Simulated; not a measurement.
A periodic structure is given below.

```
Cu
1.0
     2.46096    0.00000    0.00000
    -1.23048    2.13126    0.00000
     0.00000    0.00000    3.99388
Cu
2
Direct
  0.33333 0.66667 0.25000
  0.66667 0.33333 0.75000
```

**Characterise the structure given above.**

The element is copper. Space group: P6_3/mmc (No. 194). Lattice: primitive hexagonal. Its structure type: hexagonal close-packed (Mg type). The cell holds two atoms. Each Cu is bonded to twelve Cu in an anticuboctahedral arrangement at 2.45 to 2.46 Å. The bonds build a three-dimensional framework.

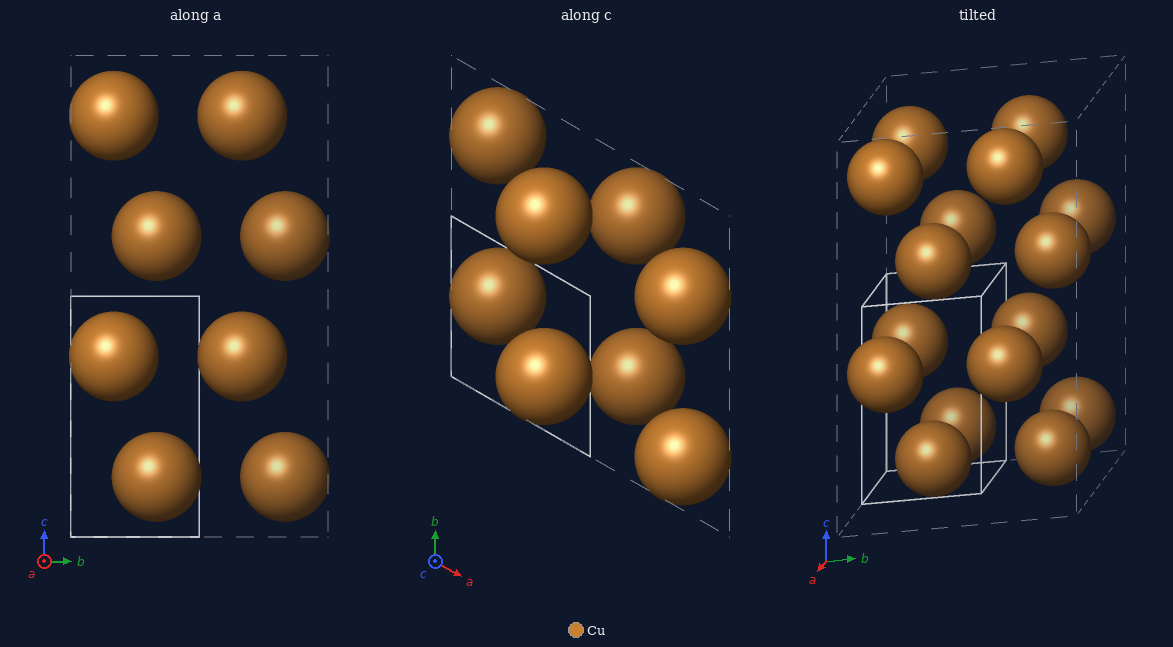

Crystal structure, spheres-only style, seen along the a axis, along the c axis and slightly off an axis. The conventional unit cell (solid box) is repeated to 2×2×2 cells. Colours: copper orange.

The structure comes from a structure listed in the Materials Project. The cell was then strained or its atoms displaced on purpose. It went into a calculation with the program.

At this level of theory the cell isn't at rest (compressed, at 16 GPa), so its distances can differ from those at equilibrium, the more so the softer the solid.

The PBEsol single point behind this (2 atoms in its input) took 11 s of wall time on one thread (processor not recorded). Launch command: `dft run input.yaml --threads 1 --pin off --max-ram 1331MiB --backend cpu --events-out ev --progress --plain --runs-dir out`. The program was a development build.
